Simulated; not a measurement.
Cell and atoms:

```
CELL_PARAMETERS angstrom
7.66000 0.00000 0.00000
0.00000 7.66000 0.00000
0.00000 0.00000 7.66000
ATOMIC_POSITIONS crystal
Y 0.50000 0.00000 0.50000
Y 0.25000 0.25000 0.25000
Mn 0.12500 0.62500 0.12500
Mn 0.12500 0.87500 0.37500
Mn 0.37500 0.87500 0.12500
Mn 0.37500 0.62500 0.37500
Y 0.50000 0.50000 0.00000
Y 0.25000 0.75000 0.75000
Mn 0.12500 0.12500 0.62500
Mn 0.12500 0.37500 0.87500
Mn 0.37500 0.37500 0.62500
Mn 0.37500 0.12500 0.87500
Y 0.00000 0.00000 0.00000
Y 0.75000 0.25000 0.75000
Mn 0.62500 0.62500 0.62500
Mn 0.62500 0.87500 0.87500
Mn 0.87500 0.87500 0.62500
Mn 0.87500 0.62500 0.87500
Y 0.00000 0.50000 0.50000
Y 0.75000 0.75000 0.25000
Mn 0.62500 0.12500 0.12500
Mn 0.62500 0.37500 0.37500
Mn 0.87500 0.37500 0.12500
Mn 0.87500 0.12500 0.37500
```

Before looking at a picture, describe the arrangement of atoms.

Answer. The material is YMn2. The symmetry is that of Fd-3m (No. 227), on a face-centred cubic lattice. The arrangement is known as cubic Laves phase (C15, MgCu₂ type). The cell has 24 atoms, namely 8 Y, 16 Mn. Around each Y lie twelve Mn and four Y (3.18 Å to Mn, 3.32 Å to Y). The neighbours of Mn are six Y and six Mn (3.18 Å to Y, 2.71 Å to Mn). The bonds build a three-dimensional framework.

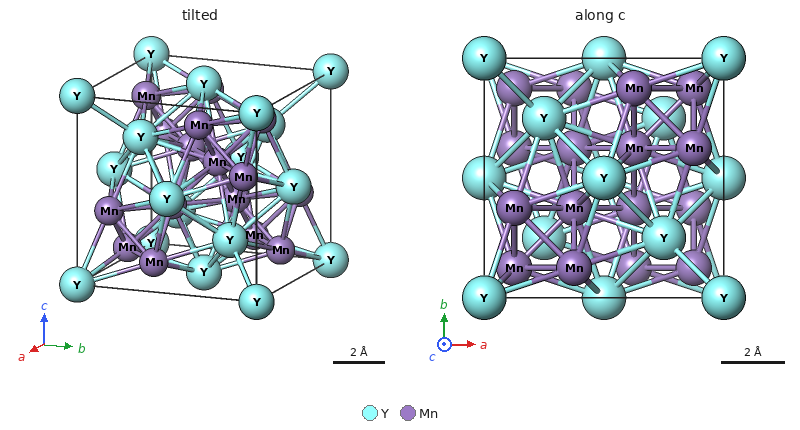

The image is a ball-and-stick drawing of a crystal, viewed slightly off an axis and along the c axis. Lines trace the edges of the conventional unit cell. Colours: yttrium teal, manganese light purple.

Provenance: a structure as deposited in the Crystallography Open Database. Earlier steps of the study, as a rule a relaxation of our own, may have changed the cell and positions, so they can lie some per cent off the listed ones. It was run through an electronic-structure code as a DFT input.

At this level of theory the run's own cell isn't at rest (stretched, at -10 GPa), so its distances can differ from those at equilibrium, the more so the softer the solid.

A run of the PBEsol single point behind this (6 atoms in its input) took 12 min on one thread of Arm Neoverse V1, with a peak memory of 2 GiB. The command was `dft run input.yaml --threads 1 --pin off --max-ram 2560MiB --backend cpu --events-out ev --progress --plain --runs-dir out`. The host was shared, and the program was a development build.
